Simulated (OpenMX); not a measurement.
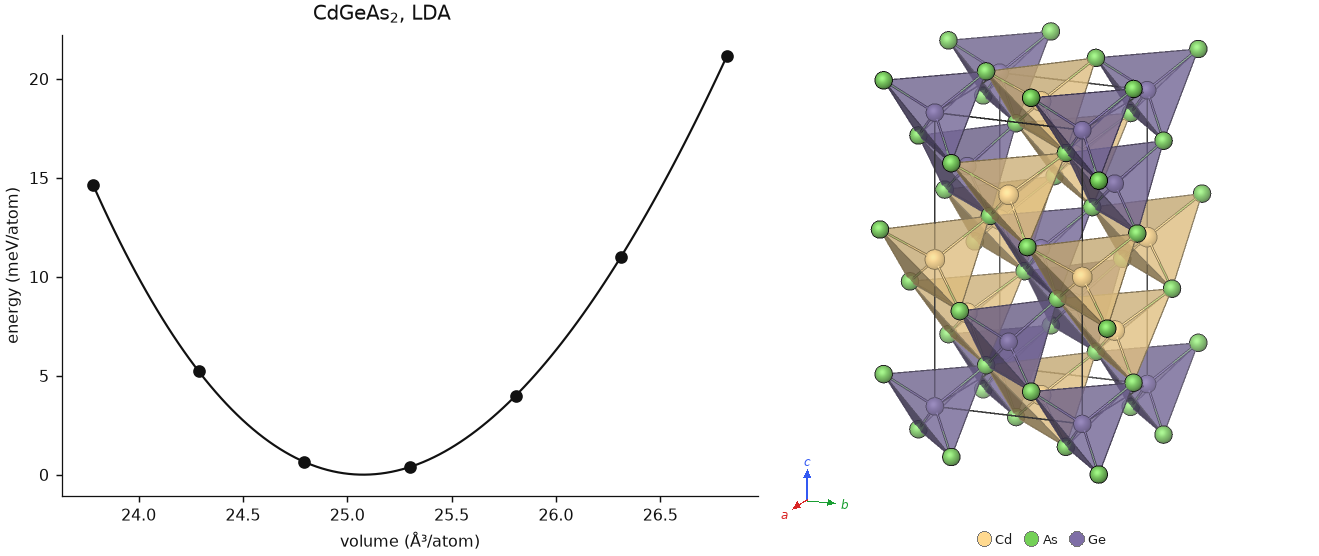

The picture above shows the energy against volume for CdGeAs₂, space group I-42d (No. 122). The conventional cell is drawn beside the plot.

The given structure:
```cif
data_structure
_symmetry_space_group_name_H-M 'P 1'
_symmetry_Int_Tables_number 1
_cell_length_a 7.0676
_cell_length_b 7.0676
_cell_length_c 7.0676
_cell_angle_alpha 129.965
_cell_angle_beta 129.965
_cell_angle_gamma 73.463
_cell_volume 202.41
loop_
_atom_site_label
_atom_site_type_symbol
_atom_site_fract_x
_atom_site_fract_y
_atom_site_fract_z
_atom_site_occupancy
Cd1 Cd 0.50000 0.50000 0.00000 1
Cd2 Cd 0.25000 0.75000 0.50000 1
As1 As 0.09622 0.12500 0.47122 1
As2 As 0.37500 0.90378 0.02878 1
As3 As 0.65378 0.62500 0.52878 1
As4 As 0.87500 0.34622 0.97122 1
Ge1 Ge 0.75000 0.25000 0.50000 1
Ge2 Ge 0.00000 0.00000 0.00000 1
```

How it was computed, with OpenMX 3.8.5: DFT in numerical atomic orbitals with pseudopotentials, no spin polarisation; energies at scaled volumes of the given cell, shape and fractions fixed, counted from the fit's minimum, third-order Birch-Murnaghan fit. Level: LDA.

k mesh 7×7×7; occupations Fermi–Dirac; smearing width 0.05 eV; potentials OpenMX 2013 LDA set; program settings basis standard, basis files Cd Cd7.0-s3p2d2, basis files As As7.0-s3p2d2, basis files Ge Ge7.0-s3p2d2, grid cutoff 6802.85 eV.

What equilibrium volume and bulk modulus follow from the curve?

A third-order Birch–Murnaghan fit gives V0 = 25.08 Å³/atom, B0 = 63.5 GPa and B′ = 4.6.

Keep in mind: few d functions beyond semicore; the atomic fractions, and in a volume scan the shape, are frozen while scaling, which makes layered, chain and framework solids too stiff.

Time and hardware: 7 of the runs behind this (LDA single point; inputs of 8 atoms) needed 5.3 to 6.3 min of wall time each (median 6 min), on one thread of Arm Neoverse V2. Launch command: `openmx CdGeAs2.dat -nt 1 > CdGeAs2.std`. The hosts were shared with other jobs.
